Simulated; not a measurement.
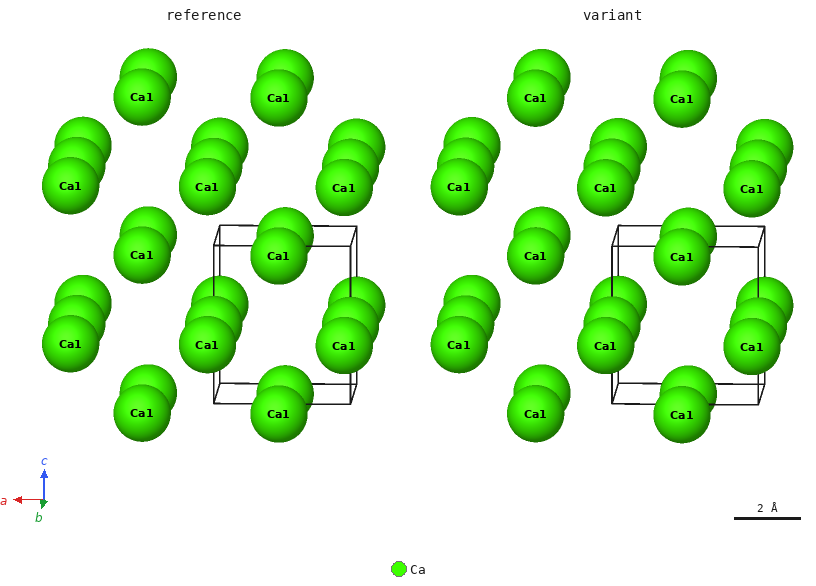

Left: a symmetric starting cell of Ca. Right: the same structure after one change, at the same scale. A spheres-only model of the conventional cell (2 times the calculation's cell), repeated 2 × 2 × 2 with one cell outlined, seen from a free direction. Lengths and directions refer to the drawn axes.

Level of theory: DFT PBEsol, scalar-relativistic, plane waves, PAW. (plane-wave cutoff 420 eV; k-point mesh 14 × 14 × 14; occupations gaussian; smearing width 0.1 eV; no spin polarisation)

Question: What distinguishes the right structure from the left one?

Answer: The cell is strained by +7.0 % along a, +2.1 % along b, −0.2 % along c (volume +9.0 %), the atoms keeping their fractional coordinates. No relaxation follows. The starting cell wasn't computed here and needn't be at equilibrium, so the pressure needn't be due to the change alone.

Question: What does the change do?

Answer: The pressure is −2.1 GPa (not all of it need come from the change, since the unchanged cell can be under pressure at this level too). The principal stresses (compression positive) are −2.3 GPa along a and −2.0 GPa across it. All forces vanish by symmetry. Among the bonded contacts that change: Ca–Ca 4.198 → 4.292 to 4.485 Å, Ca–Ca 3.846 → 3.949 Å. The space group stays Immm (No. 71).

Time and hardware: the PBEsol single point behind this took 26 s of wall time on one thread (processor not recorded). Command: `dft run input.yaml --threads 1 --pin off --max-ram 1331MiB --backend cpu --events-out ev --progress --plain --runs-dir out`. The program was a development build.
